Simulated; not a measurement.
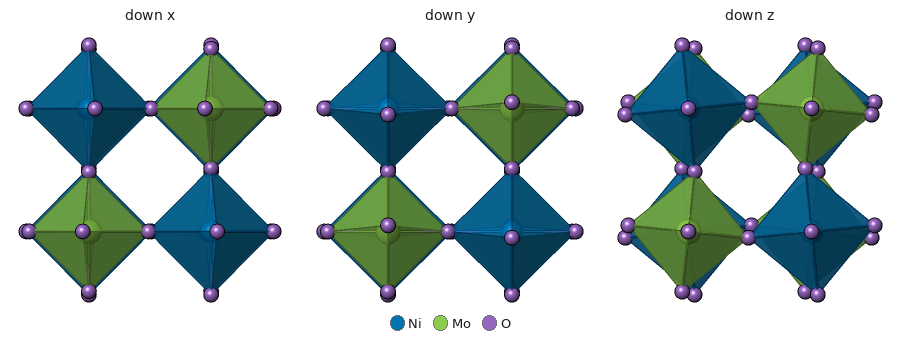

Blocks of 2 × 2 × 2 octahedra, seen down the three pseudocubic axes x, y and z (centre-to-centre directions). The cavity atoms are not drawn.

Sr₂NiMoO₆. Coordinates: the input geometry of an electronic-structure calculation (not necessarily at equilibrium).

Q: Which atoms centre the octahedra, which link them, and which fill the cavities?

A: Ni and Mo at the centres, O at the shared corners, Sr in the cavities: a perovskite-type framework of corner-sharing octahedra.

Q: Give the tilt system in Glazer's notation, with the angles.

A: About x: no tilt; about y: no tilt; about z: out of phase, 5.7°. Glazer symbol a0a0c- (angles are the components of the best-fitting rigid rotation, averaged over the octahedra).

Q: What are the Ni–O–Mo angles?

A: Along x: 168.5°; along y: 168.5°; along z: 180.0°.

Q: How are Ni and Mo ordered over the octahedra?

A: Ni and Mo are ordered in the rock-salt pattern: every octahedron is linked to six of the other kind.

Q: Which space group does the whole structure have?

A: I4/m (No. 87).

The run behind this (10 atoms in its input) took 18 s of wall time on 4 threads of Arm Neoverse V2, with a peak memory of 0.98 GiB. Command: `dft run input.yaml --threads 4 --pin off --max-ram 9216MiB --backend cpu --events-out ev --progress --plain --runs-dir out`. The host was shared with other jobs. The program was a development build.
